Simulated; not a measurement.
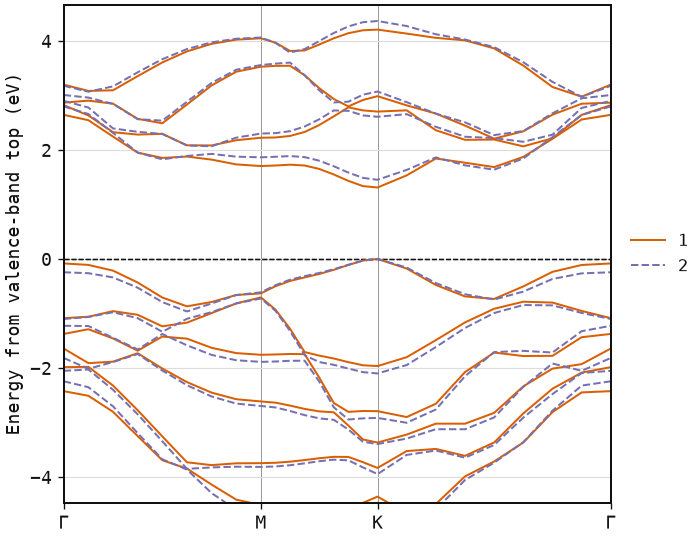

Band structures of MoSe2 (slab), 3 atoms in the cell, in two conditions, on a common k axis. Each is counted from its own valence-band top. Level of theory: DFT PBE+D3(BJ), scalar-relativistic, plane waves, PAW, no spin polarisation.

### Which set of bands belongs to which condition: +5 % strain along x or +2 % strain along x?

1: +5 % strain along x; 2: +2 % strain along x. With +5 % strain along x the gap along the path is 1.31 eV, direct; with +2 % strain along x the gap along the path is 1.45 eV, direct.

Timing: of two timed runs behind this (PBE+D3(BJ) relaxation), the shorter needed 9.2 s of wall time and the longer 11 s, on 4 threads of AMD EPYC 9R45 (Zen 5). Shared hosts; development build.
